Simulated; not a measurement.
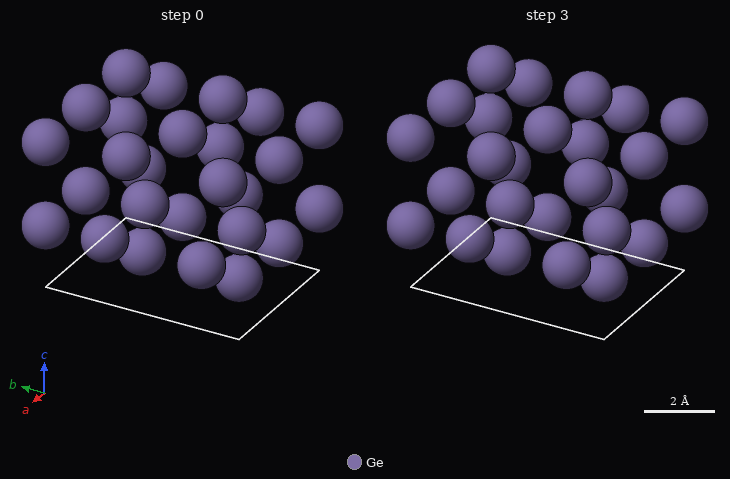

The structure of a slab of composition Ge (cut from the Fd-3m phase) before (left) and after (right) a constrained relaxation, at one scale.

The picture is a spheres-only view of the cell of the calculation, outlined in the plane, without the vacuum, seen from a free direction.

Case: clean slab, lower planes held. The slab is the (1 1 1) face of Ge. 8 atoms are held fixed.

All numbers below come from DFT PBE+D3(BJ), scalar-relativistic, plane waves, PAW. (plane-wave cutoff 420 eV; k-point mesh 3 × 3 × 1; occupations gaussian; smearing width 0.1 eV; no spin polarisation; dipole correction; atoms relaxed in a fixed cell; force threshold 0.03 eV/Å; at most 70 steps)

Question: Describe what moved and what it gained.

Answer: The largest moves, 0.12 Å, are those of Ge atoms. The cell stays as it was. Some distances before and after: Ge–Ge 2.468 → 2.592 Å, Ge–Ge 2.468 → 2.454 Å. The energy falls by 0.136 eV per cell of the calculation in 2 accepted moves (3 points after the start). Largest force component left free by the constraints: 0.62 eV/Å at the start, 0.013 eV/Å at the end. 1 step only repeated the SCF at the same geometry.

Run time: a run of the PBE+D3(BJ) relaxation behind this (16 atoms in its input) took 39 s of wall time on 4 threads of Intel Xeon Platinum 8259CL (Skylake/Cascade Lake), with a peak memory of 2.1 GiB. Launch command: `dft run input.yaml --threads 4 --pin off --max-ram 10240MiB --backend cpu --events-out ev --progress --plain --runs-dir out`. The host was shared, and the program was a development build.
